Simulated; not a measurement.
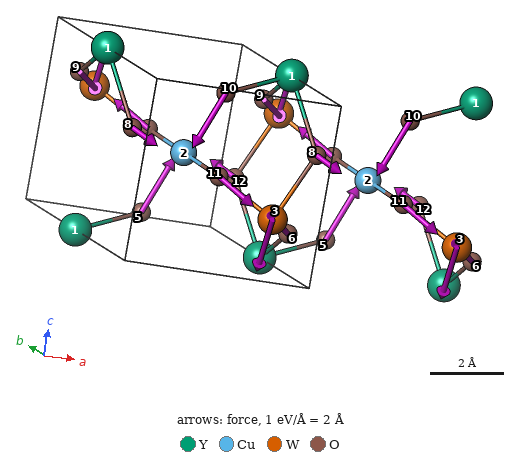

Starting geometry of solid YCuW$_{2}$O$_{8}$ (built on the database structure type) with the computed forces as purple arrows. Style: ball-and-stick. Shown: the cell of the calculation, repeated 2 × 1 × 1 with one cell outlined, slightly off an axis.

Method: DFT, PBE, plane waves, PAW.

The input:
```yaml
crystal:
  lattice:
    - [5.149795, 0.0, 0.0]
    - [-2.451473, 5.541812, 0.0]
    - [-0.199539, -2.250318, 5.756112]
  atoms:
    - { symbol: "Y", position: [0.0, 0.5, 0.0] }
    - { symbol: Cu, position: [0.5, 0.5, 0.5] }
    - { symbol: W, position: [0.750626, 0.013168, 0.335514] }
    - { symbol: W, position: [0.249374, 0.986832, 0.664486] }
    - { symbol: O, position: [0.484369, 0.762084, 0.081383] }
    - { symbol: O, position: [0.978289, 0.244311, 0.213985] }
    - { symbol: O, position: [0.462592, 0.796692, 0.525516] }
    - { symbol: O, position: [0.027313, 0.192448, 0.669489] }
    - { symbol: O, position: [0.021711, 0.755689, 0.786015] }
    - { symbol: O, position: [0.515631, 0.237916, 0.918617] }
    - { symbol: O, position: [0.537408, 0.203308, 0.474484] }
    - { symbol: O, position: [0.972687, 0.807552, 0.330511] }
kpoints:
  mp_grid: { grid: [6, 4, 4] }
hamiltonian:
  xc: pbe
scf:
  occupations: { method: fermi_dirac, width: 0.02 }
relax:
  f_tol: 0.005
  cell: {}
```

Launched with:
```bash
dft run input.yaml --threads 8 --pin off --max-ram 11059MiB --backend cpu --events-out ev --progress --plain --runs-dir out
```

> What follows when this structure is relaxed?

It isn't relaxed: the largest force vector, on O atoms, is 1.04 eV/Å. The final displacements follow the starting forces only in part (cosine between the two patterns 0.45). The largest moves relative to the cell, 0.047 Å, are those of W3 and W4. W3 goes roughly along [1 1 −1]. Largest moves by element: W 0.047 Å, O 0.032 Å. Cu and Y stay in place. The drawn cell changes as follows: a 5.150 → 5.076 Å (−1.4 %), b 6.060 → 6.032 Å (−0.5 %), c 6.184 → 6.152 Å (−0.5 %), α 108.6° → 109.4°, β 91.8° → 92.2°, γ 113.9° → 113.0°; the volume changes by −2.4 %. Some distances before and after: W3–O7 2.197 → 2.270 Å, W3–O11 1.930 → 1.880 Å, W3–O6 1.817 → 1.785 Å, Y1–O12 2.338 → 2.312 Å. Among the angles between lasting bonds that change: O10–W4–O12 159.7° → 157.0°, O7–W4–O8 154.6° → 152.0°, O8–W4–O11 87.8° → 85.6°. The space group stays P-1 (No. 2). After 12 accepted moves (14 points after the start) the energy has fallen by 10.5 meV per atom. Largest force component: 0.89 eV/Å at the start, 0.0039 eV/Å at the end. The pressure goes from −5.16 to 0.01 GPa. The SCF was repeated twice at an unchanged geometry on a basis and grid sized afresh for the cell, which shifted the energy by 0.9 meV per atom at most.

Cost: the PBE relaxation behind this (12 atoms in its input) took 2 min on 8 threads of Arm Neoverse N1, with a peak memory of 1.1 GiB. The host was shared, and the program was a development build.
